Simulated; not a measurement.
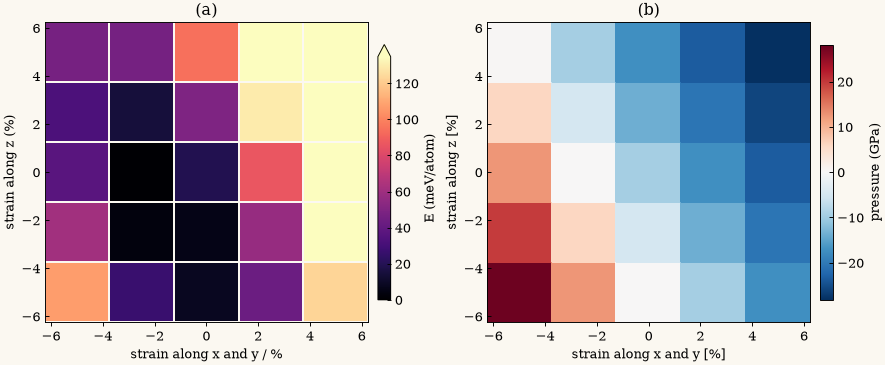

HfN (F-43m, No. 216; 2 atoms in the cell). 
- The cell is strained homogeneously, by one strain along x and y and another along z, with fractional coordinates fixed (x, y and z along the cube axes).
- The first coordinate is: strain along x and y; the second: strain along z.
- Grid: 5 × 5 points.
- Energies are in meV/atom, from the lowest grid point.
- The reference cell is the one listed in the database, not relaxed at this level.
- Method: DFT LDA, scalar-relativistic, plane waves, PAW. Settings: cutoff 420 eV, k-mesh 16×16×16, gaussian smearing 0.15 eV, no spin polarisation.

Panel (a) is the energy; panel (b) is the computed pressure, in GPa.

In the figure: one coloured cell a grid point, one colour for all values above the top of the scale.

**How does the pressure vary over the map, and what is it at the lowest grid point?**

It runs from −28.2 GPa at strain along x and y = 5.0 %, strain along z = 5.0 % to 27.6 GPa at strain along x and y = −5.0 %, strain along z = −5.0 %. At the lowest grid point, strain along x and y = −2.5 %, strain along z = 0.0 %, it is 0.2 GPa.
